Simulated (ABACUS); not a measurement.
**Run report: KCl, geometry relaxation (part 1 of 2)**

The run: geometry relaxation of KCl (Fm-3m, 2 atoms in the cell). Method and program: Kohn-Sham DFT of a periodic cell, PBEsol, GBRV ultrasoft 1.5 PBEsol, no spin polarisation (ABACUS 3.10.1).

The structure derives from an entry of the Crystallography Open Database.

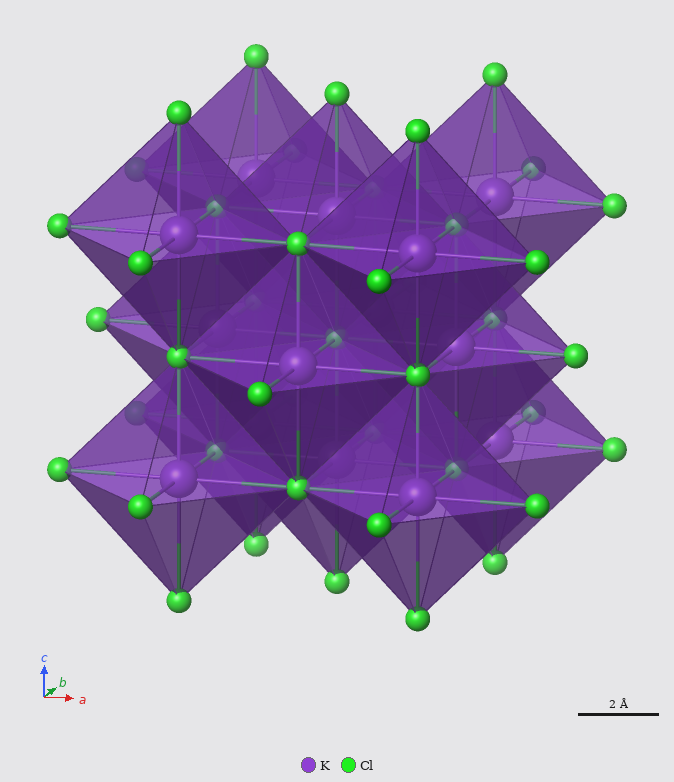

Figure 1. The structure as given in the input (polyhedral view of the cell 4 times as large as that of the calculation, set on its symmetry axes, seen slightly off an axis; polyhedra are completed across the faces of the cell).

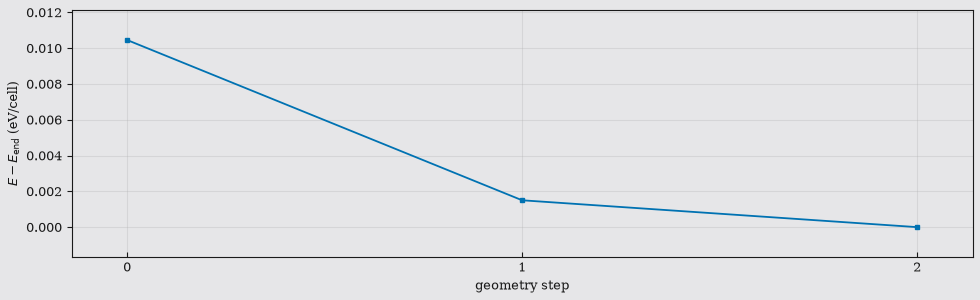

Figure 2. Progress of the relaxation, step by step (steps are counted from 0).

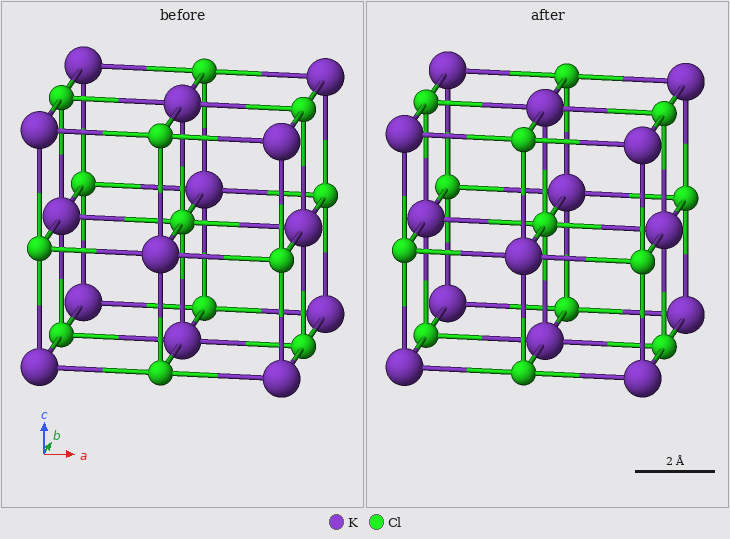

Figure 3. Before (left) and after (right) the relaxation, at one scale (ball-and-stick view of the cell 4 times as large as that of the calculation, set on its symmetry axes, seen slightly off an axis). After 2 geometry steps the energy has fallen by 10.5 meV per cell of the calculation. All forces vanish by symmetry, so only the cell relaxes. The pressure goes from −1.06 to −0.01 GPa. The atoms keep their places relative to the cell (all moves are under 0.005 Å). Cell: a = b = c 6.293 → 6.190 Å (−1.6 %). Volume −4.8 %. Among the contacts that change: K1–Cl2 3.146 → 3.095 Å. The space group stays Fm-3m (No. 225). (Atoms are counted from 1 in the order of the input.)

These pictures come from the run below.

## The input
```
INPUT_PARAMETERS
suffix              KCl
calculation         cell-relax
basis_type          pw
pseudo_dir          ./
symmetry            1
dft_functional      pbesol
ecutwfc             40
pseudo_rcut         10
nspin               1
nbands              12
ks_solver           dav
smearing_method     fd
smearing_sigma      0.00367493
scf_thr             1e-08
scf_nmax            100
mixing_type         broyden
mixing_beta         0.7
cal_force           1
cal_stress          1
ecutrho             320
relax_nmax          60
force_thr_ev        0.01
relax_method        cg
out_stru            1
stress_thr          0.2
kpar                4
```

## File STRU
```
ATOMIC_SPECIES
K 39.0983 k_pbesol_v1.4.uspp.F.UPF
Cl 35.4500 cl_pbesol_v1.4.uspp.F.UPF

LATTICE_CONSTANT
1.8897261246

LATTICE_VECTORS
0.0000000000 3.1464700000 3.1464700000
3.1464700000 0.0000000000 3.1464700000
3.1464700000 3.1464700000 0.0000000000

ATOMIC_POSITIONS
Direct

K
0.0
1
0.0000000000 0.0000000000 0.0000000000 1 1 1

Cl
0.0
1
0.5000000000 0.5000000000 0.5000000000 1 1 1
```

## File KPT
```
K_POINTS
0
Gamma
6 6 6 0 0 0
```

Command:
```bash
OMP_NUM_THREADS=1 mpirun -np 4 abacus > log
```

## Log
```
ABACUS v3.10.1

               Atomic-orbital Based Ab-initio Computation at UStc

 ------------------------------------------------------------------------------------

 READING GENERAL INFORMATION
                           global_out_dir = OUT.KCl/
                           global_in_card = INPUT
                               pseudo_dir = ./
                              orbital_dir =
                                    DSIZE = 4
                                    GSIZE = 1

 READING UNITCELL INFORMATION
                                    ntype = 2
                  lattice constant (Bohr) = 1.88973
              lattice constant (Angstrom) = 1

 READING ATOM TYPE 1
                               atom label = K
                      L=0, number of zeta = 1
                      L=1, number of zeta = 1
                      L=2, number of zeta = 1
             number of atom for this type = 1

 READING ATOM TYPE 2
                               atom label = Cl
                      L=0, number of zeta = 1
                      L=1, number of zeta = 1
                      L=2, number of zeta = 1
             number of atom for this type = 1

                        TOTAL ATOM NUMBER = 2
DIRECT COORDINATES
    atom                   x                   y                   z     mag                  vx                  vy                  vz
taud_K1            0.0000000000        0.0000000000        0.0000000000  0.0000        0.0000000000        0.0000000000        0.0000000000
taud_Cl1            0.5000000000        0.5000000000        0.5000000000  0.0000        0.0000000000        0.0000000000        0.0000000000

                          Volume (Bohr^3) = 420.434
                             Volume (A^3) = 62.3018

 Lattice vectors: (Cartesian coordinate: in unit of a_0)
                   +0            +3.14647            +3.14647
             +3.14647                  +0            +3.14647
             +3.14647            +3.14647                  +0
 Reciprocal vectors: (Cartesian coordinate: in unit of 2 pi/a_0)
            -0.158908           +0.158908           +0.158908
            +0.158908           -0.158908           +0.158908
            +0.158908           +0.158908           -0.158908
 The esolver type has been set to : ksdft_pw

                PAO radial cut off (Bohr) = 10

 Read in pseudopotential file is k_pbesol_v1.4.uspp.F.UPF
                     pseudopotential type = US
          exchange-correlation functional = PBEsol
                 nonlocal core correction = 1
                        valence electrons = 9
                                     lmax = 2
                           number of zeta = 4
                     number of projectors = 6
                           L of projector = 0
                           L of projector = 0
                           L of projector = 1
                           L of projector = 1
                           L of projector = 2
                           L of projector = 2
 XC functional updated to : pbesol
          exchange-correlation functional = PBESOL
                PAO radial cut off (Bohr) = 10

 Read in pseudopotential file is cl_pbesol_v1.4.uspp.F.UPF
                     pseudopotential type = US
          exchange-correlation functional = PBEsol
                 nonlocal core correction = 1
                        valence electrons = 7
                                     lmax = 2
                           number of zeta = 2
                     number of projectors = 6
                           L of projector = 0
                           L of projector = 0
                           L of projector = 1
                           L of projector = 1
                           L of projector = 2
                           L of projector = 2
 XC functional updated to : pbesol
          exchange-correlation functional = PBESOL
     initial pseudo atomic orbital number = 12

 SETUP THE ELECTRONS NUMBER
             electron number of element K = 9
       total electron number of element K = 9
            electron number of element Cl = 7
      total electron number of element Cl = 7
            AUTOSET number of electrons:  = 16
                           occupied bands = 8
                                   NBANDS = 12
                                   NLOCAL = 18

%%%%%%%%%%%%%%%%%%%%%%%%%%%%%%%%%%%%%%%%%%%%%%%%%%%%%%%%%%%%%%%%%%%%%%%%%%%%%%%%%%%%%%%%%%%%%%%%%%%%%%%%%%
 Warning: the number of valence electrons in pseudopotential > 1 for K: [Ar] 4s1
 Pseudopotentials with additional electrons can yield (more) accurate outcomes, but may be less efficient.
 If you're confident that your chosen pseudopotential is appropriate, you can safely ignore this warning.
%%%%%%%%%%%%%%%%%%%%%%%%%%%%%%%%%%%%%%%%%%%%%%%%%%%%%%%%%%%%%%%%%%%%%%%%%%%%%%%%%%%%%%%%%%%%%%%%%%%%%%%%%%

 SETUP THE PLANE WAVE BASIS
 energy cutoff for charge/potential (unit:Ry) = 160
            fft grid for charge/potential = [ 36, 36, 36 ]
                        fft grid division = [ 1, 1, 1 ]
        big fft grid for charge/potential = [ 48, 48, 48 ]
                                     nbxx = 110592
                                     nrxx = 46656

 SETUP PLANE WAVES FOR CHARGE/POTENTIAL
                    number of plane waves = 14331
                         number of sticks = 769

 PARALLEL PW FOR CHARGE/POTENTIAL
     PROC   COLUMNS(POT)             PW
        1            769          14331
 --------------- sum -------------------
        1            769          14331
                            number of |g| = 193
                                  max |g| = 14.4188
                                  min |g| = 0

 energy cutoff for dense charge/potential (unit:Ry) = 320
      fft grid for dense charge/potential = [ 48, 48, 48 ]
                                     nrxx = 110592

 SETUP PLANE WAVES FOR dense CHARGE/POTENTIAL
                    number of plane waves = 40677
                         number of sticks = 1555

 PARALLEL PW FOR dense CHARGE/POTENTIAL
     PROC   COLUMNS(POT)             PW
        1           1555          40677
 --------------- sum -------------------
        1           1555          40677
                            number of |g| = 384
                                  max |g| = 28.8881
                                  min |g| = 0

----------- Double Check Mixing Parameters Begin ------------
mixing_type: broyden
mixing_beta: 0.7
mixing_gg0: 1
mixing_gg0_min: 0.1
mixing_ndim: 8
----------- Double Check Mixing Parameters End ------------

 LATTICE VECTORS: (CARTESIAN COORDINATE: IN UNIT OF A0)
                   +0            +3.14647            +3.14647
             +3.14647                  +0            +3.14647
             +3.14647            +3.14647                  +0
                       right hand lattice = 1
                                   NORM_A = 4.44978
                                   NORM_B = 4.44978
                                   NORM_C = 4.44978
                           ALPHA (DEGREE) = 60
                           BETA  (DEGREE) = 60
                           GAMMA (DEGREE) = 60

 The lattice vectors have been changed (STRU_SIMPLE.cif)

(for optimal symmetric configuration:)
                             BRAVAIS TYPE = 3
                     BRAVAIS LATTICE NAME = 03. Cubic F (face-centered)
                                    ibrav = 3
                                    IBRAV = 3
                                  BRAVAIS = FACE CENTERED CUBIC
                       LATTICE CONSTANT A = 6.29294
Original cell was already a primitive cell.
                        ROTATION MATRICES = 48
              PURE POINT GROUP OPERATIONS = 48
                   SPACE GROUP OPERATIONS = 48
                              POINT GROUP = O_h
               POINT GROUP IN SPACE GROUP = O_h

 SETUP K-POINTS
                                    nspin = 1
                   Input type of k points = Monkhorst-Pack(Gamma)
                                   nkstot = 216
                       right hand lattice = 1
(for reciprocal lattice: )
                             BRAVAIS TYPE = 2
                     BRAVAIS LATTICE NAME = 02. Cubic I (body-centered)
                                    ibrav = 2
                       right hand lattice = 1
(for k-lattice: )
                             BRAVAIS TYPE = 2
                     BRAVAIS LATTICE NAME = 02. Cubic I (body-centered)
                                    ibrav = 2
                       right hand lattice = 1
                        ROTATION MATRICES = 48
                               nkstot_ibz = 16
K-POINTS REDUCTION ACCORDING TO SYMMETRY
     IBZ    DIRECT_X    DIRECT_Y    DIRECT_Z  WEIGHT  ibz2bz
       1  0.00000000  0.00000000  0.00000000  0.0046       0
       2  0.16666667  0.16666667  0.16666667  0.0370       1
       3  0.33333333  0.33333333  0.33333333  0.0370       2
       4  0.50000000  0.50000000  0.50000000  0.0185       3
       5  0.16666667  0.16666667  0.00000000  0.0278       7
       6  0.33333333  0.33333333  0.16666667  0.1111       8
       7  0.50000000  0.50000000  0.33333333  0.1111       9
       8  0.50000000  0.33333333  0.33333333  0.1111      10
       9  0.33333333  0.16666667  0.16666667  0.0556      11
      10  0.33333333  0.33333333  0.00000000  0.0278      14
      11  0.50000000  0.50000000  0.16666667  0.1111      15
      12 -0.33333333  0.33333333  0.33333333  0.0556      16
      13  0.50000000  0.50000000  0.00000000  0.0139      21
      14  0.50000000  0.33333333  0.16666667  0.1111      51
      15  0.50000000  0.33333333 -0.33333333  0.1111      52
      16  0.50000000  0.33333333 -0.16666667  0.0556      58

                               nkstot now = 16
[... K-POINTS DIRECT COORDINATES: 16 rows ...]

           k-point number in this process = 4
       minimum distributed K point number = 4
[... stars of the k points ...]

[... K-POINTS CARTESIAN COORDINATES: 4 rows ...]

[... K-POINTS DIRECT COORDINATES: 4 rows ...]

 SETUP PLANE WAVES FOR WAVE FUNCTIONS
     energy cutoff for wavefunc (unit:Ry) = 40
              fft grid for wave functions = [ 36, 36, 36 ]
                    number of plane waves = 2229
                         number of sticks = 223

 PARALLEL PW FOR WAVE FUNCTIONS
     PROC   COLUMNS(POT)             PW
        1            223           2229
 --------------- sum -------------------
        1            223           2229

 SETUP NONLOCAL PSEUDOPOTENTIALS IN PLANE WAVE BASIS
 K non-local projectors:
 projector 1 L=0
 projector 2 L=0
 projector 3 L=1
 projector 4 L=1
 projector 5 L=2
 projector 6 L=2
 Cl non-local projectors:
 projector 1 L=0
 projector 2 L=0
 projector 3 L=1
 projector 4 L=1
 projector 5 L=2
 projector 6 L=2
      TOTAL NUMBER OF NONLOCAL PROJECTORS = 36

 Init Non-Local PseudoPotential table :
 Init Non-Local-Pseudopotential done.

                                     npwx = 1820

 Make real space PAO into reciprocal space.
       max mesh points in Pseudopotential = 731
     dq(describe PAO in reciprocal space) = 0.01
                                    max q = 1272

 number of pseudo atomic orbitals for K is 4
WARNING: norm of atomic wavefunction # 3 of atomic type K is 0.996327, renormalized
WARNING: norm of atomic wavefunction # 4 of atomic type K is 0.968439, renormalized

 number of pseudo atomic orbitals for Cl is 2

 -------------------------------------------
 STEP OF RELAXATION : 1
 -------------------------------------------
                                 init_chg = atomic

 PW ALGORITHM --------------- ION=   1  ELEC=   1--------------------------------

 Notice: Threshold on eigenvalues was too large.
 hsover_error=0.16 > DRHO=0.102655
 Origin diag ethr = 0.01
 New diag ethr = 0.000641597

 Density error is 0.0951407872972
                          Error Threshold = 0.000641596628341
----------------------------------------------------------
     Energy           Rydberg                 eV
----------------------------------------------------------
 E_KohnSham     -90.3862403304       -1229.7678892905
 E_Harris       -91.6241845689       -1246.6109847413
 E_Fermi        0.2201835065         2.9957502942
----------------------------------------------------------

 PW ALGORITHM --------------- ION=   1  ELEC=   2--------------------------------

 Density error is 0.00627253938444
                          Error Threshold = 0.000594629920607
----------------------------------------------------------
     Energy           Rydberg                 eV
```
